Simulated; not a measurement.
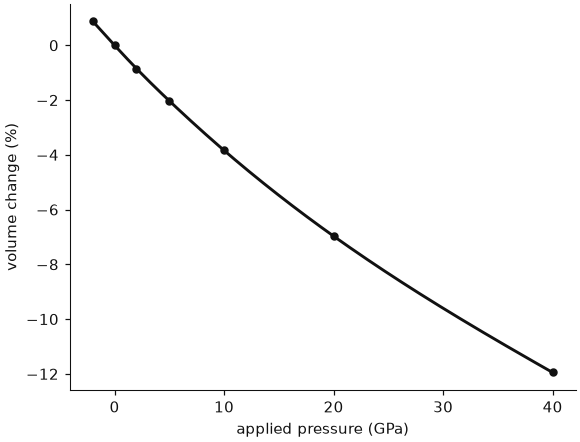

Computed with an electronic-structure code: volume, enthalpy and cell of a crystal along a series of hydrostatic pressures at zero temperature, keeping its symmetry; changes are against the given cell; the k mesh follows the cell and the gap; plane waves with PAW datasets, Γ-centred k mesh. Level: PBEsol, collinear spin.

```
                        setting     value
                    wave cutoff    420 eV
                    occupations  Gaussian
        k mesh at zero pressure  12×12×12
smearing width at zero pressure    0.1 eV
```

Cell as given: a = 3.528 Å, b = 3.528 Å, c = 3.528 Å, α = 90.00°, β = 90.00°, γ = 90.00°; 4 atoms.

Figure. Volume change against applied pressure for TiCo₃, space group Pm-3m (No. 221).

The volume change falls from 0.88 % at applied pressure −2 GPa to −11.95 % at 40 GPa. The solid is metallic at every point.

Keep in mind: starting moments lost.

Cost: 7 timed runs behind this (inputs of 4 atoms) took 44 s to 3.3 min of wall time each (median 96 s), on one thread of Intel Xeon 6975P-C (Granite Rapids) or Intel Xeon Platinum 8375C (Ice Lake). The hosts were shared, so the times are rough. The program was a development build.
